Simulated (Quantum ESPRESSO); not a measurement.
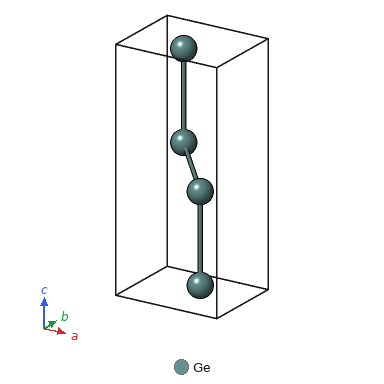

System: Ge, space group P6_3/mmc (No. 194). The picture shows the conventional cell.

Input of the run:
```
&CONTROL
  calculation = 'scf'
  prefix = 'pwscf'
  outdir = './tmp'
  pseudo_dir = './pseudo'
  tprnfor = .true.
  tstress = .true.
  disk_io = 'nowf'
/
&SYSTEM
  ibrav = 0
  nat = 4
  ntyp = 1
  ecutwfc = 55
  ecutrho = 440
  nbnd = 38
  occupations = 'smearing'
  smearing = 'fd'
  degauss = 0.00367493
/
&ELECTRONS
  conv_thr = 8d-10
  electron_maxstep = 120
  mixing_beta = 0.5
/
ATOMIC_SPECIES
Ge    72.6300 ge_pbe_v1.4.uspp.F.UPF
CELL_PARAMETERS angstrom
   3.9975858431    0.0000000000    0.0000000000
  -1.9987929216    3.4620108940    0.0000000000
   0.0000000000    0.0000000000    6.5993779500
ATOMIC_POSITIONS crystal
Ge     0.3333333333    0.6666666667    0.9370987500
Ge     0.6666666667    0.3333333333    0.4370987500
Ge     0.3333333333    0.6666666667    0.5629012500
Ge     0.6666666667    0.3333333333    0.0629012500
K_POINTS automatic
8 8 4 0 0 0
```

Run as:
```bash
OMP_NUM_THREADS=1 mpirun -n 2 pw.x -nk 2 -in pw.in > pw.out
```

How it was computed, with Quantum ESPRESSO 7.5: plane-wave DFT, no spin polarisation; energies at scaled volumes of the given cell, shape and fractions fixed, counted from the fit's minimum, third-order Birch-Murnaghan fit. Level: PBE.

| setting | value |
| --- | --- |
| k mesh | 8×8×4 |
| occupations | Fermi–Dirac |
| smearing width | 0.05 eV |
| potentials | SSSP 1.3 efficiency PBE |
| wave cutoff | 748.3 eV |
| density cutoff | 5987 eV |

Describe the result: the energy and pressure against volume. The volume takes the values 21.46, 21.92, 22.38, 22.83, 23.29, 23.75, 24.20 Å³/atom.

A third-order Birch–Murnaghan fit gives V0 = 23.86 Å³/atom, B0 = 58.6 GPa and B′ = 4.7. The energy is 53.86 meV/atom at volume 21.46 Å³/atom and 0.88 meV/atom at 24.20 Å³/atom; the lowest computed point is at volume 23.75 Å³/atom (0.08 meV/atom), in a single well. The pressure falls from 8.00 GPa at volume 21.46 Å³/atom to −0.80 GPa at 24.20 Å³/atom, and changes sign near 23.87 Å³/atom.

| volume (Å³/atom) | energy (meV/atom) | pressure (GPa) |
| --- | --- | --- |
| 21.46 | 53.86 | 8.00 |
| 21.92 | 33.88 | 6.09 |
| 22.38 | 19.09 | 4.38 |
| 22.83 | 8.84 | 2.89 |
| 23.29 | 2.61 | 1.54 |
| 23.75 | 0.08 | 0.30 |
| 24.20 | 0.88 | −0.80 |

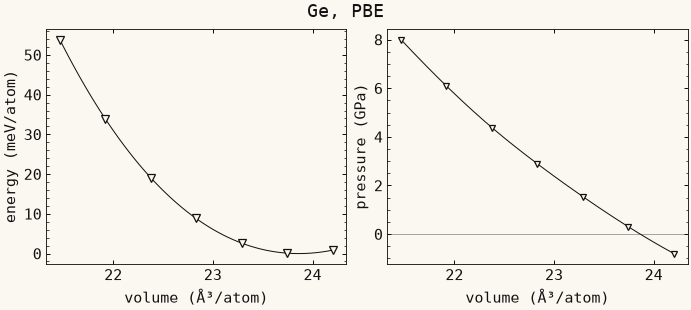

Note: the atomic fractions, and in a volume scan the shape, are frozen while scaling, which makes layered, chain and framework solids too stiff.

The PBE equation of state behind this (4 atoms in its input) needed 2.8 min on 2 MPI ranks of Intel Xeon 6975P-C (Granite Rapids). The host was shared with other jobs.
